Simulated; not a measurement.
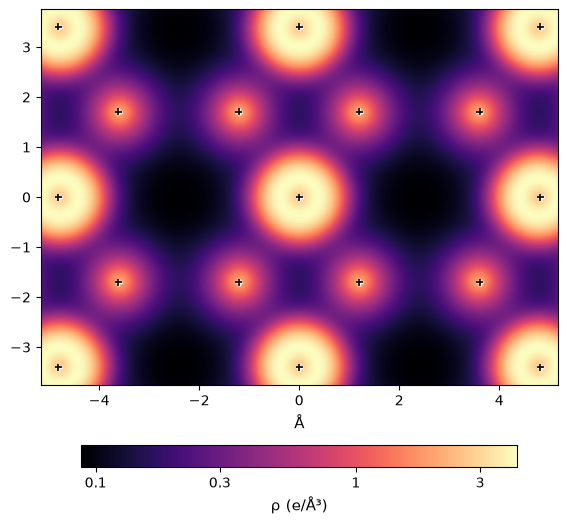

The valence electron density on a plane through atoms (crosses mark nuclei in the plane).

Computed with DFT PBEsol, plane waves, PAW.

Candidates:
A. KRb2ScF6, a = 9.02 Å, b = 9.02 Å, c = 9.02 Å, α = 90.00°, β = 90.00°, γ = 90.00°. Space group Fm-3m.
B. BaTiO3, a = 4.01 Å, b = 4.01 Å, c = 4.01 Å, α = 90.00°, β = 90.00°, γ = 90.00°. Space group Pm-3m; computed without spin polarisation.
C. ZrH2, a = 4.82 Å, b = 4.82 Å, c = 4.82 Å, α = 90.00°, β = 90.00°, γ = 90.00°. Space group Fm-3m; a cell that goes back to a database of computed crystals (as listed there, or changed since), not necessarily the ambient phase.

> Which candidate gave the map?

Candidate C: ZrH2 on the (110) plane of the conventional cell, which holds Zr and H. Zr–H (2.09 Å): ρ is about 0.49 e/Å³ halfway.

Timing: 3 timed runs behind this (inputs of 3 to 10 atoms) needed 4.9 to 31 s of wall time each, on one thread of various Arm Neoverse and Intel Xeon processors. The hosts were shared, so the times are rough. The program was a development build.
